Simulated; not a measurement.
System: MgAu.

```xyz
2
Lattice="3.3357 0.0000 0.0000 0.0000 3.3357 0.0000 0.0000 0.0000 3.3357" Properties=species:S:1:pos:R:3 pbc="T T T"
Mg    1.6679    1.6679    1.6679
Au    0.0000    0.0000    0.0000
```

Space group Pm-3m; changed on purpose from its base cell (volume × 1.06); computed pressure about −5 GPa in this cell; computed without spin polarisation.

Theory: DFT r2SCAN, scalar-relativistic, plane waves, PAW.

What will maps of the valence pseudo-density and electron localisation function show?

Answer. Mg–Au (2.89 Å): the density is about 0.21 e/Å³ at the midpoint, with its minimum of 0.13 e/Å³ about 1.1 Å from Mg; the ELF is about 0.35 at the midpoint.

Does the calculation make it a metal, or give it a gap?

Answer. It has no gap at the Fermi level in this calculation.

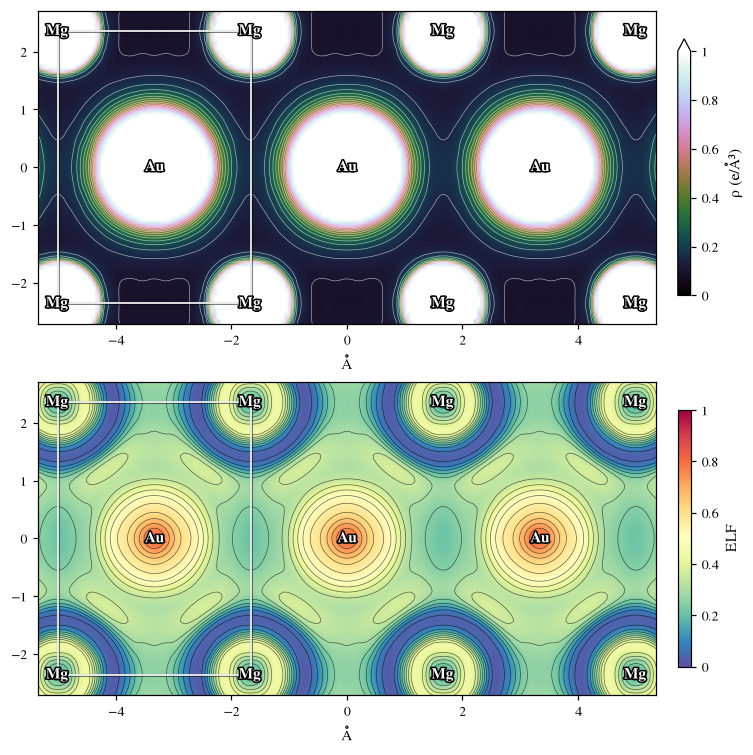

Computed valence pseudo-density and electron localisation function on the (011) plane of the conventional cell, in this order. 

The density is the valence pseudo-density of a PAW calculation; it isn't the true density close to the nuclei.

Cost: the r2SCAN single point behind this (2 atoms in its input) took 12 s of wall time on one thread of Arm Neoverse V2. The command was `dft run input.yaml --threads 1 --pin off --max-ram 2560MiB --backend cpu --events-out ev --progress --plain --runs-dir out`. The host was shared with other jobs. The program was a development build.
